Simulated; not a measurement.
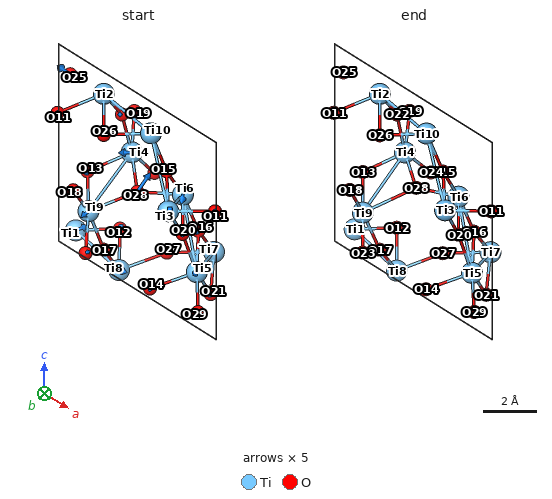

The structure of a defect cell of composition Ti$_{10}$O$_{19}$ (cell charge +1) before (left) and after (right) a relaxation, at one scale. The blue arrows give the displacements, magnified 5 times.

A ball-and-stick model of the cell of the calculation (origin shifted), seen along the b axis.

These are results of an electronic-structure code, DFT PBEsol, scalar-relativistic, plane waves, PAW, not measurements.

Input file:
```yaml
crystal:
  lattice:
    - [5.6531883446, 1.8843961149, -4.7791527478]
    - [-1.8843961149, 5.6531883446, 4.7791527478]
    - [1.8843961149, -5.6531883446, 4.7791527478]
  atoms:
    - { symbol: Ti, position: [0.4232189348, 0.8139585446, 0.6176474198], spin: 0.333 }
    - { symbol: Ti, position: [0.6003107533, 0.1990059869, 0.399114558] }
    - { symbol: Ti, position: [0.0096356266, 0.9989366713, 0.0076911029] }
    - { symbol: Ti, position: [0.7781186371, 0.59422734, 0.1914237559], spin: 0.333 }
    - { symbol: Ti, position: [0.1910804643, 0.3983666711, 0.7897145292] }
    - { symbol: Ti, position: [0.1027771526, 0.4387123612, 0.1385712128], spin: 0.333 }
    - { symbol: Ti, position: [0.3003578142, 0.8489978348, 0.9467725633] }
    - { symbol: Ti, position: [0.6973256341, 0.6517636116, 0.5530903262] }
    - { symbol: Ti, position: [0.5033704783, 0.2561040655, 0.7548923259] }
    - { symbol: Ti, position: [0.9003263598, 0.0467145776, 0.3490661714] }
    - { symbol: O, position: [0.3068048151, 0.0643090204, 0.1558476831] }
    - { symbol: O, position: [0.7033932118, 0.8571842728, 0.7664701191] }
    - { symbol: O, position: [0.4973946253, 0.4634589483, 0.9541591733] }
    - { symbol: O, position: [0.8938759011, 0.2493331489, 0.5579282819] }
    - { symbol: O, position: [0.9991053059, 0.2030194549, 0.2055122342] }
    - { symbol: O, position: [0.2015205187, 0.6066754422, 0.0043381304] }
    - { symbol: O, position: [0.6002618246, 0.4082216383, 0.608265631] }
    - { symbol: O, position: [0.4063368116, 0.0147740688, 0.8128121795] }
    - { symbol: O, position: [0.7942216836, 0.8066933695, 0.4087513462] }
    - { symbol: O, position: [0.1004484298, 0.2377506642, 0.9378276845] }
    - { symbol: O, position: [0.2793003161, 0.6373137489, 0.7221540049] }
    - { symbol: O, position: [0.7156394056, 0.4484417605, 0.3521308457] }
    - { symbol: O, position: [0.4849861526, 0.0367531098, 0.5331691874] }
    - { symbol: O, position: [0.9213958233, 0.8431639447, 0.1584099887] }
    - { symbol: O, position: [0.3871438433, 0.5956983615, 0.3919786888] }
    - { symbol: O, position: [0.6003207384, 0.99046695, 0.1905182431] }
    - { symbol: O, position: [0.0009273051, 0.7917945692, 0.7931933764] }
    - { symbol: O, position: [0.8134295241, 0.4049085025, 1.0087753487] }
    - { symbol: O, position: [0.1996439894, 0.1924775372, 0.5912669563] }
  host:
    lattice:
      - [-1.8843961149, 1.8843961149, 4.7791527478]
      - [1.8843961149, -1.8843961149, 4.7791527478]
      - [1.8843961149, 1.8843961149, -4.7791527478]
    atoms:
      - { symbol: Ti, position: [0.0, 0.0, 0.0] }
      - { symbol: Ti, position: [0.75, 0.25, 0.5] }
      - { symbol: O, position: [0.957430442, 0.457430442, 0.5] }
      - { symbol: O, position: [0.207430442, 0.207430442, 0.0] }
      - { symbol: O, position: [0.542569558, 0.042569558, 0.5] }
      - { symbol: O, position: [0.792569558, 0.792569558, 0.0] }
total_charge: 1
basis:
  ecutwfc: 420
  xc_grid: 2
kpoints:
  mp_grid: { grid: [2, 2, 2], shift: [0.5, 0.5, 0.5] }
hamiltonian:
  xc: pbesol
scf:
  occupations: { method: gaussian, width: 0.02 }
  lower_state_search: "off"
output:
  forces: true
  stress: false
  eigenvalues: true
  populations: true
  charged_corrections:
    defect_position: [0.1, 0.65743044, 0.35743044]
    epsilon: [[61.3777, 0.0, 0.0], [0.0, 61.3777, 0.0], [0.0, 0.0, 29.3022]]
magnetization:
  spin_polarized: true
relax:
  adjacent_minimum: "off"
  f_tol: 0.03
  max_steps: 40
```

Run as
```bash
dft run input.yaml --threads 8 --pin off --max-ram 16384MiB --backend cpu --events-out ev --progress --plain --runs-dir out
```

Summarise the run.

O28 moves most: 0.19 Å along [2 2 3]. By element the largest moves are O 0.19 Å, Ti 0.12 Å. The cell doesn't change. Near-neighbour distances that change, for instance: Ti8–O25 2.001 → 2.229 Å, Ti1–O25 1.962 → 1.886 Å, Ti8–O27 1.940 → 1.868 Å, Ti4–O13 1.837 → 1.768 Å. Bond angles that change, for instance: Ti1–O25–Ti6 115.0° → 130.2°, Ti6–O25–Ti8 148.6° → 137.0°, Ti4–O28–Ti9 96.6° → 92.7°. After 7 accepted moves (9 points after the start) the energy has fallen by 0.380 eV per cell of the calculation. The largest force component goes from 1.1 to 0.0026 eV/Å. The line search rejected the trial steps at points 2, 8 of the run, counted from 0. The program noted that the starting moments weren't kept. The run may lie on a higher electronic state than the lowest, so the end point isn't shown to be the ground-state structure.

Limits of the set-up: the k-point mesh may be coarse for a cell with partly filled bands; the periodic images lie only 7.6 Å apart, so the values are limited by the cell's size; the cell is charged, on a uniform background, and energies carry no finite-size correction.

Run time: the PBEsol relaxation behind this (29 atoms in its input) needed 1.7 min on 8 threads of Arm Neoverse V2, with a peak memory of 1.6 GiB. The machine was shared, so the time is rough. The program was a development build.
